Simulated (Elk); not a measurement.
A structure file:

```
CELL_PARAMETERS angstrom
3.86025 0.00000 0.00000
0.00000 3.86025 0.00000
0.00000 0.00000 3.17834
ATOMIC_POSITIONS crystal
Pa 0.00000 0.00000 0.00000
Pa 0.50000 0.50000 0.50000
```

**Describe what this structure looks like.**

The element is protactinium. Symmetry: I4/mmm (No. 139), body-centred tetragonal lattice. The cell holds two atoms. Pa is coordinated by ten Pa at 3.16 to 3.18 Å. The bonds build a three-dimensional framework.

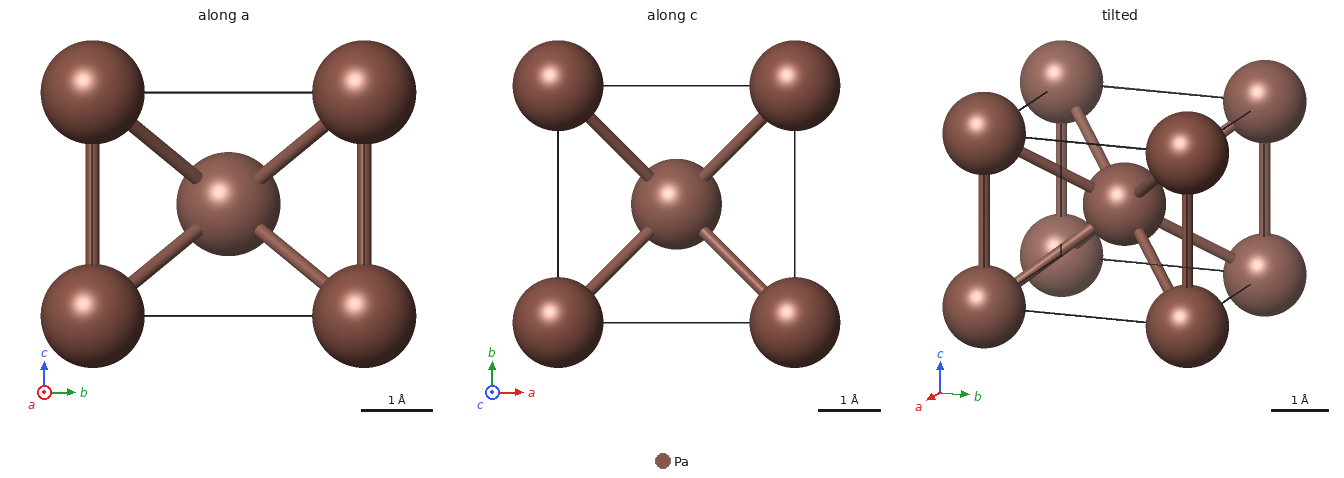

A ball-and-stick rendering, viewed along the a axis, along the c axis and slightly off an axis. The conventional unit cell is drawn as a box.

The model was built from a structure as deposited in the Crystallography Open Database. The cell was then strained or its atoms displaced on purpose. It was run through Elk as a DFT input.

Time and hardware: the Elk run behind this took 1.8 min on one thread (processor not recorded).
